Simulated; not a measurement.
# Nudged elastic band of LiSi16C16 (charge +1) (part 1 of 3)

System: LiSi16C16 (defect cell, 33 atoms in the cell, total charge +1).
Method: DFT PBE, scalar-relativistic, plane waves, PAW, no spin polarisation.

The structure derives from a Materials Project entry. It belongs to a series of runs on one base structure; here: climbing-image band for the jump of Li by 2.54 A. Figures and captions count atoms from 1; the log counts them from 0 in places.

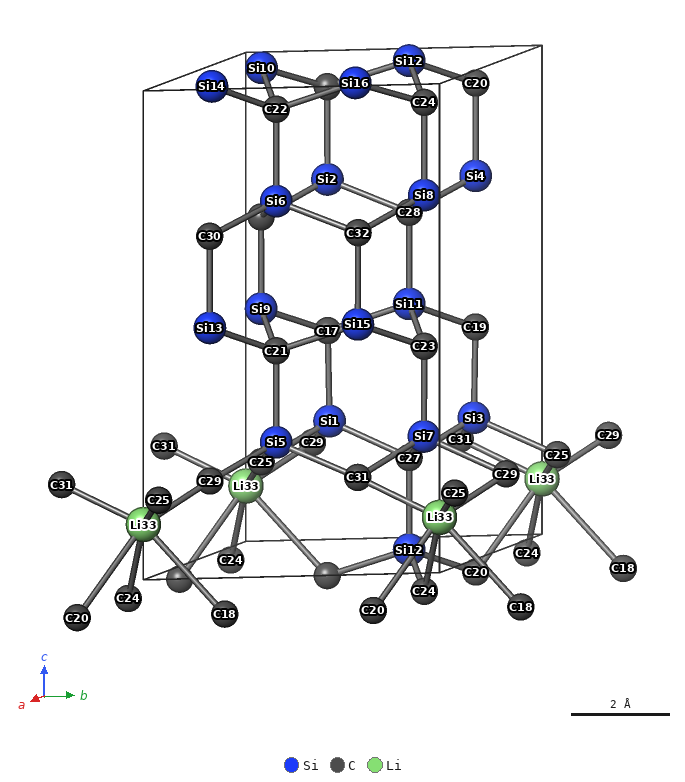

The structure as given in the input (ball-and-stick view of the cell of the calculation, seen slightly off an axis; bonded neighbours outside the cell are drawn too; atoms are numbered from 1 in the order of the input).

### Results in brief

```tsv
quantity	value
outcome	converged
highest image above the start	2.044 eV
highest image above the end	2.044 eV
electrons treated	130
hardware	4 threads of Arm Neoverse V2, 24 GiB of memory available, shared host
wall time	72 s (CPU time 3.7 min)
peak memory	1.7 GiB
```

### Remarks

The order of the saddle point was not checked.

### Input file
```yaml
crystal:
  lattice:
    - [6.1838730322, 0.0, 0.0]
    - [-3.0919365161, 5.3553911397, 0.0]
    - [0.0, 0.0, 10.1485845858]
  atoms:
    - { symbol: Si, position: [0.1708864107, 0.3417194116, 0.254400779] }
    - { symbol: Si, position: [0.1665078944, 0.3329731061, 0.7486099461] }
    - { symbol: Si, position: [0.1708672236, 0.8291432703, 0.2544026794] }
    - { symbol: Si, position: [0.1664806046, 0.8335280294, 0.7486136983] }
    - { symbol: Si, position: [0.6666991767, 0.333321871, 0.2503541743] }
    - { symbol: Si, position: [0.6666906267, 0.3333188953, 0.743532087] }
    - { symbol: Si, position: [0.6582816857, 0.8291192369, 0.254400033] }
    - { symbol: Si, position: [0.6670106208, 0.8334889854, 0.7486055688] }
    - { symbol: Si, position: [0.3334866914, 0.1667263111, 0.4997891997] }
    - { symbol: Si, position: [0.3439467656, 0.171971701, 0.9933316847] }
    - { symbol: Si, position: [0.3333369385, 0.6666680748, 0.5023426373] }
    - { symbol: Si, position: [0.3333297282, 0.6666666426, 0.9998190673] }
    - { symbol: Si, position: [0.8333128719, 0.1667034216, 0.499797651] }
    - { symbol: Si, position: [0.8280764122, 0.1719244999, 0.9933363869] }
    - { symbol: Si, position: [0.8332949769, 0.6665405016, 0.4997925075] }
    - { symbol: Si, position: [0.8280423888, 0.656082022, 0.9933284645] }
    - { symbol: C, position: [0.1670917549, 0.3341133298, 0.4393689753] }
    - { symbol: C, position: [0.1661356382, 0.332208567, 0.9382194891] }
    - { symbol: C, position: [0.1670683553, 0.8329524604, 0.439372794] }
    - { symbol: C, position: [0.1661020629, 0.8339168478, 0.9382237333] }
    - { symbol: C, position: [0.6667160254, 0.3333155911, 0.4373921485] }
    - { symbol: C, position: [0.6667035463, 0.3333173075, 0.9315315842] }
    - { symbol: C, position: [0.6658928835, 0.8329225148, 0.4393721629] }
    - { symbol: C, position: [0.6677881457, 0.8338726305, 0.9382194984] }
    - { symbol: C, position: [0.3340434429, 0.1670265646, 0.1866379231] }
    - { symbol: C, position: [0.3326548815, 0.1663197448, 0.687281054] }
    - { symbol: C, position: [0.3333127041, 0.6666666908, 0.1879100276] }
    - { symbol: C, position: [0.3333188953, 0.6666674992, 0.6894565406] }
    - { symbol: C, position: [0.8330149434, 0.1669778232, 0.1866358163] }
    - { symbol: C, position: [0.8337205132, 0.1662837612, 0.6872831892] }
    - { symbol: C, position: [0.8329778389, 0.6659740308, 0.1866378003] }
    - { symbol: C, position: [0.8336913947, 0.6673646144, 0.6872820587] }
    - { symbol: Li, position: [4.881e-05, -1.93567e-05, 0.1132014178] }
total_charge: 1
basis:
  ecutwfc: 420
  xc_grid: 2
kpoints:
  mp_grid: { grid: [2, 2, 2], shift: [0.0, 0.0, 0.0] }
hamiltonian:
  xc: pbe
scf:
  occupations: { method: gaussian, width: 0.02 }
output:
  forces: true
neb:
  images: 3
  f_tol: 0.05
  max_iterations: 70
  order_check: false
  final_atoms:
    - { symbol: Si, position: [0.1667034216, 0.3333905496, 0.249797651] }
    - { symbol: Si, position: [0.1719244999, 0.3438480878, 0.7433363869] }
    - { symbol: Si, position: [0.1667263111, 0.8332396197, 0.2497891997] }
    - { symbol: Si, position: [0.171971701, 0.8280249353, 0.7433316847] }
    - { symbol: Si, position: [0.6666680748, 0.3333311363, 0.2523426373] }
    - { symbol: Si, position: [0.6666666426, 0.3333369144, 0.7498190673] }
    - { symbol: Si, position: [0.6665405016, 0.8332455247, 0.2497925075] }
    - { symbol: Si, position: [0.656082022, 0.8280396332, 0.7433284645] }
    - { symbol: Si, position: [0.3329731061, 0.1664652117, 0.4986099461] }
    - { symbol: Si, position: [0.3417194116, 0.1708330009, 1.004400779] }
    - { symbol: Si, position: [0.3333188953, 0.6666282686, 0.493532087] }
    - { symbol: Si, position: [0.333321871, 0.6666226944, 1.0003541743] }
    - { symbol: Si, position: [0.8334889854, 0.1664783646, 0.4986055688] }
    - { symbol: Si, position: [0.8291192369, 0.1708375512, 1.004400033] }
    - { symbol: Si, position: [0.8335280294, 0.6670474248, 0.4986136983] }
    - { symbol: Si, position: [0.8291432703, 0.6582760467, 1.0044026794] }
    - { symbol: C, position: [0.1662837612, 0.332563248, 0.4372831892] }
    - { symbol: C, position: [0.1669778232, 0.3339628798, 0.9366358163] }
    - { symbol: C, position: [0.1663197448, 0.8336648632, 0.437281054] }
    - { symbol: C, position: [0.1670265646, 0.8329831217, 0.9366379231] }
    - { symbol: C, position: [0.6666674992, 0.3333486039, 0.4394565406] }
    - { symbol: C, position: [0.6666666908, 0.3333539867, 0.9379100276] }
    - { symbol: C, position: [0.6673646144, 0.8336732198, 0.4372820587] }
    - { symbol: C, position: [0.6659740308, 0.8329961919, 0.9366378003] }
    - { symbol: C, position: [0.3341133298, 0.1670215749, 0.1893689753] }
    - { symbol: C, position: [0.332208567, 0.1660729289, 0.6882194891] }
    - { symbol: C, position: [0.3333155911, 0.6665995657, 0.1873921485] }
    - { symbol: C, position: [0.3333173075, 0.6666137612, 0.6815315842] }
    - { symbol: C, position: [0.8329225148, 0.1670296313, 0.1893721629] }
    - { symbol: C, position: [0.8338726305, 0.1660844849, 0.6882194984] }
    - { symbol: C, position: [0.8329524604, 0.6658841051, 0.189372794] }
    - { symbol: C, position: [0.8339168478, 0.6678147849, 0.6882237333] }
    - { symbol: Li, position: [-1.93567e-05, -6.81667e-05, -0.1367985822] }
```

Run as:
```bash
dft run input.yaml --threads 4 --pin off --max-ram 8192MiB --backend cpu --events-out ev --progress --plain --runs-dir out
```

### Output
```
Warning: neb: disabling space-group detection — the band's intermediate images generally break the endpoint symmetry, so no spatial operation reduces the k-mesh or symmetrises the density, except that a semilocal band can use its path's symmetry ahead of convergence; time reversal is kept, so that k and −k are solved as one point where they differ and the mesh holds both, and exact exchange and, on two spinor components, a DFT+U term hold to it where the run has them: on two components no moment then forms, and a state that bears one, which a typed moment (crystal.atoms[].spin; refused beside efield: under a hybrid functional) reaches, can lie lower, under hf by electronvolts; crystal.symmetry.detect: false (a key that needs symmetry detection or time reversal refuses this as the deck is read) with time_reversal: false beside it drops time reversal too
Engine: dft, aarch64-unknown-linux-gnu
Pseudopotentials: kind: paw
Pseudopotential: Si, paw, valence charge 4, recommended cutoff 420 eV (normal), Si.paw
Pseudopotential: C, paw, valence charge 4, recommended cutoff 420 eV (normal), C.paw
Pseudopotential: Li, paw, valence charge 3, recommended cutoff 420 eV (normal), Li.paw
Functional definition: PBE
  parameter kappa = 0.804
  parameter beta = 0.06672455060314922
  exchange = pbe_x(kappa = kappa, mu = beta*pi^2/3)
  correlation = pbe_c(beta = beta)
parallel-image band execution: 3 concurrent image workers
NEB image 0
Crystal: 33 atoms, lattice volume = 336.091 Å³
Basis set: ecut = 420 eV, 6579 PW (Γ), exchange–correlation on 90×90×144 points (8 copies of the dense FFT grid, shifted against one another)
Bands: 98, of which v1, the nominal top of the filled ones, is band 65 counted from 1 (64 counted from 0)
Symmetry: 1 space group operations
k-points: 8
Non-local potential: Si, projectors of the file, l = 0: 2, l = 1: 2, l = 2: 2
Non-local potential: C, projectors of the file, l = 0: 2, l = 1: 2, l = 2: 1
Non-local potential: Li, projectors of the file, l = 0: 3, l = 1: 2, l = 2: 1
PAW form: soft (Blöchl's): semilocal exchange-correlation on the pseudo side does not see the compensation charge
PAW one-centre angular grid: Si, 110 points (default); XC on 64 Gauss nodes
PAW one-centre angular grid: C, 110 points (default); XC on 64 Gauss nodes
PAW one-centre angular grid: Li, 110 points (default); XC on 64 Gauss nodes
Initial density: superposition of atomic densities (neutral atoms scaled as one to the charged cell's electrons: chi_scale 0, normalization atom), corrected by the library's trained network
Initial wavefunctions: pseudopotential atomic-orbital guess
Functional: x = pbe(κ = 0.804, μ = 0.2195149727645171), c = pbe(β = 0.06672455060314922)
SCF iter   1: F=—  HF=-14407.438636 eV  |F-HF|=—  |Δ(HF+E_count)|=         —  Δρ=4.86e-3  dr2=9.01e-2  ethr=1.77e-3  ⟨swp⟩=6.1  Hψ=3554  notcnv=0  defer=96
preconditioner: auto → Resta (q_TF=auto, 2.329 Å⁻¹)  ε∞=4.7  [insulator: Δε(μ)=2.702 eV  Ē_g=11.848 eV  σ=0.020 eV  W_gap=1.00  n_scr=66 (ndim 8)  ℏωp=22.9 eV  f_vac=0.000  D(μ)=0.00/eV (n_scr^D=0)  ε∞_Penn≈4.7]
SCF iter   2: F=—  HF=-14407.415085 eV  |F-HF|=—  |Δ(HF+E_count)|=   2.36e-2  Δρ=1.76e-3  dr2=1.10e-2  ethr=6.93e-5  ⟨swp⟩=2.4  Hψ=1318  notcnv=0  defer=208
SCF iter   3: F=—  HF=-14407.414180 eV  |F-HF|=—  |Δ(HF+E_count)|=   9.05e-4  Δρ=6.29e-4  dr2=1.25e-3  ethr=8.49e-6  ⟨swp⟩=2.0  Hψ=981  notcnv=0  defer=208
SCF iter   4: F=—  HF=-14407.414363 eV  |F-HF|=—  |Δ(HF+E_count)|=   1.83e-4  Δρ=9.97e-5  dr2=3.76e-5  ethr=9.59e-7  ⟨swp⟩=2.4  Hψ=1030  notcnv=0  defer=208
SCF iter   5: F=—  HF=-14407.414504 eV  |F-HF|=—  |Δ(HF+E_count)|=   1.41e-4  Δρ=3.56e-5  dr2=4.66e-6  ethr=2.89e-8  ⟨swp⟩=2.0  Hψ=1088  notcnv=0  defer=208
SCF iter   6: F=—  HF=-14407.414506 eV  |F-HF|=—  |Δ(HF+E_count)|=   2.18e-6  Δρ=9.88e-6  dr2=3.46e-7  ethr=3.59e-9  ⟨swp⟩=2.0  Hψ=1088  notcnv=0  defer=208
SCF iter   7: F=-14407.414506 eV  HF=-14407.414506 eV  |F-HF|=1.07e-8  |Δ(HF+E_count)|=   1.61e-7  Δρ=2.23e-6  dr2=1.49e-8  ethr=7.69e-11  ⟨swp⟩=4.0  Hψ=2368  notcnv=0
SCF 1 converged in 7 iterations: F = -14407.414506 eV  dr2 = 1.49e-8
  greatest PAW one-centre occupation: 1.000 electrons in one spin orbital (limit 2), on the Li atom at site 32 (counted from 0), in its partial waves of l = 0
NSCF: frozen V_eff on 8 k-points
NEB image 4
SCF iter   1: F=—  HF=-14407.438648 eV  |F-HF|=—  |Δ(HF+E_count)|=         —  Δρ=4.86e-3  dr2=9.02e-2  ethr=1.77e-3  ⟨swp⟩=6.1  Hψ=3550  notcnv=0  defer=99
SCF iter   2: F=—  HF=-14407.415077 eV  |F-HF|=—  |Δ(HF+E_count)|=   2.36e-2  Δρ=1.76e-3  dr2=1.10e-2  ethr=6.94e-5  ⟨swp⟩=2.2  Hψ=1292  notcnv=0  defer=208
SCF iter   3: F=—  HF=-14407.414169 eV  |F-HF|=—  |Δ(HF+E_count)|=   9.08e-4  Δρ=6.29e-4  dr2=1.25e-3  ethr=8.47e-6  ⟨swp⟩=2.0  Hψ=981  notcnv=0  defer=208
SCF iter   4: F=—  HF=-14407.414358 eV  |F-HF|=—  |Δ(HF+E_count)|=   1.89e-4  Δρ=1.00e-4  dr2=3.76e-5  ethr=9.60e-7  ⟨swp⟩=2.1  Hψ=1040  notcnv=0  defer=208
SCF iter   5: F=—  HF=-14407.414504 eV  |F-HF|=—  |Δ(HF+E_count)|=   1.46e-4  Δρ=3.57e-5  dr2=4.67e-6  ethr=2.89e-8  ⟨swp⟩=2.0  Hψ=1088  notcnv=0  defer=208
SCF iter   6: F=—  HF=-14407.414506 eV  |F-HF|=—  |Δ(HF+E_count)|=   2.19e-6  Δρ=9.85e-6  dr2=3.43e-7  ethr=3.59e-9  ⟨swp⟩=2.0  Hψ=1088  notcnv=0  defer=208
SCF iter   7: F=-14407.414506 eV  HF=-14407.414506 eV  |F-HF|=1.07e-8  |Δ(HF+E_count)|=   1.63e-7  Δρ=2.23e-6  dr2=1.50e-8  ethr=7.69e-11  ⟨swp⟩=4.0  Hψ=2368  notcnv=0
SCF 2 converged in 7 iterations: F = -14407.414506 eV  dr2 = 1.50e-8
NSCF: frozen V_eff on 8 k-points
NEB end point (image 0): max|allowed force component| = 1.459e-2 eV/Å (the criterion of neb.relax_end_points is 1.000e-2)
NEB end point (image 4): max|allowed force component| = 1.459e-2 eV/Å (the criterion of neb.relax_end_points is 1.000e-2)
NEB image 1
SCF iter   1: F=—  HF=-14406.140295 eV  |F-HF|=—  |Δ(HF+E_count)|=         —  Δρ=4.76e-3  dr2=1.09e-1  ethr=1.77e-3  ⟨swp⟩=6.1  Hψ=3561  notcnv=0  defer=100
preconditioner: auto → Resta (q_TF=auto, 2.329 Å⁻¹)  ε∞=4.7  [insulator: Δε(μ)=2.713 eV  Ē_g=11.850 eV  σ=0.020 eV  W_gap=1.00  n_scr=66 (ndim 8)  ℏωp=22.9 eV  f_vac=0.000  D(μ)=0.00/eV (n_scr^D=0)  ε∞_Penn≈4.7]
SCF iter   2: F=—  HF=-14406.113461 eV  |F-HF|=—  |Δ(HF+E_count)|=   2.68e-2  Δρ=1.83e-3  dr2=1.56e-2  ethr=8.38e-5  ⟨swp⟩=2.4  Hψ=1297  notcnv=0  defer=214
SCF iter   3: F=—  HF=-14406.110929 eV  |F-HF|=—  |Δ(HF+E_count)|=   2.53e-3  Δρ=6.24e-4  dr2=1.55e-3  ethr=1.20e-5  ⟨swp⟩=2.0  Hψ=980  notcnv=0  defer=214
SCF iter   4: F=—  HF=-14406.110929 eV  |F-HF|=—  |Δ(HF+E_count)|=   7.04e-7  Δρ=1.20e-4  dr2=4.79e-5  ethr=1.20e-6  ⟨swp⟩=2.0  Hψ=1067  notcnv=0  defer=214
SCF iter   5: F=—  HF=-14406.111245 eV  |F-HF|=—  |Δ(HF+E_count)|=   3.16e-4  Δρ=3.84e-5  dr2=5.29e-6  ethr=3.69e-8  ⟨swp⟩=2.0  Hψ=1189  notcnv=0  defer=214
SCF iter   6: F=—  HF=-14406.111248 eV  |F-HF|=—  |Δ(HF+E_count)|=   2.08e-6  Δρ=1.02e-5  dr2=4.06e-7  ethr=4.07e-9  ⟨swp⟩=2.0  Hψ=1079  notcnv=0  defer=214
SCF iter   7: F=-14406.111248 eV  HF=-14406.111248 eV  |F-HF|=1.38e-8  |Δ(HF+E_count)|=   2.03e-7  Δρ=2.39e-6  dr2=1.69e-8  ethr=7.69e-11  ⟨swp⟩=4.5  Hψ=2372  notcnv=0
SCF 3 converged in 7 iterations: F = -14406.111248 eV  dr2 = 1.69e-8
  greatest PAW one-centre occupation: 1.001 electrons in one spin orbital (limit 2), on the Li atom at site 32 (counted from 0), in its partial waves of l = 0
NEB image 2
SCF iter   1: F=—  HF=-14404.675594 eV  |F-HF|=—  |Δ(HF+E_count)|=         —  Δρ=4.78e-3  dr2=1.16e-1  ethr=1.77e-3  ⟨swp⟩=6.1  Hψ=3562  notcnv=0  defer=88
preconditioner: auto → Resta (q_TF=auto, 2.329 Å⁻¹)  ε∞=4.8  [insulator: Δε(μ)=2.601 eV  Ē_g=11.826 eV  σ=0.020 eV  W_gap=1.00  n_scr=66 (ndim 8)  ℏωp=22.9 eV  f_vac=0.000  D(μ)=0.00/eV (n_scr^D=0)  ε∞_Penn≈4.8]
SCF iter   2: F=—  HF=-14404.648996 eV  |F-HF|=—  |Δ(HF+E_count)|=   2.66e-2  Δρ=1.87e-3  dr2=1.51e-2  ethr=8.95e-5  ⟨swp⟩=2.1  Hψ=1233  notcnv=0  defer=211
SCF iter   3: F=—  HF=-14404.646933 eV  |F-HF|=—  |Δ(HF+E_count)|=   2.06e-3  Δρ=6.80e-4  dr2=1.60e-3  ethr=1.16e-5  ⟨swp⟩=2.0  Hψ=1117  notcnv=0  defer=214
SCF iter   4: F=—  HF=-14404.647013 eV  |F-HF|=—  |Δ(HF+E_count)|=   8.06e-5  Δρ=1.23e-4  dr2=5.73e-5  ethr=1.23e-6  ⟨swp⟩=2.1  Hψ=956  notcnv=0  defer=214
SCF iter   5: F=—  HF=-14404.647384 eV  |F-HF|=—  |Δ(HF+E_count)|=   3.71e-4  Δρ=3.70e-5  dr2=4.49e-6  ethr=4.41e-8  ⟨swp⟩=2.0  Hψ=1177  notcnv=0  defer=214
SCF iter   6: F=—  HF=-14404.647387 eV  |F-HF|=—  |Δ(HF+E_count)|=   2.70e-6  Δρ=1.20e-5  dr2=6.10e-7  ethr=3.46e-9  ⟨swp⟩=2.0  Hψ=1082  notcnv=0  defer=214
SCF iter   7: F=-14404.647387 eV  HF=-14404.647387 eV  |F-HF|=1.22e-8  |Δ(HF+E_count)|=   1.02e-7  Δρ=2.37e-6  dr2=1.60e-8  ethr=7.69e-11  ⟨swp⟩=4.0  Hψ=2368  notcnv=0
SCF 4 converged in 7 iterations: F = -14404.647387 eV  dr2 = 1.60e-8
NEB image 3
```
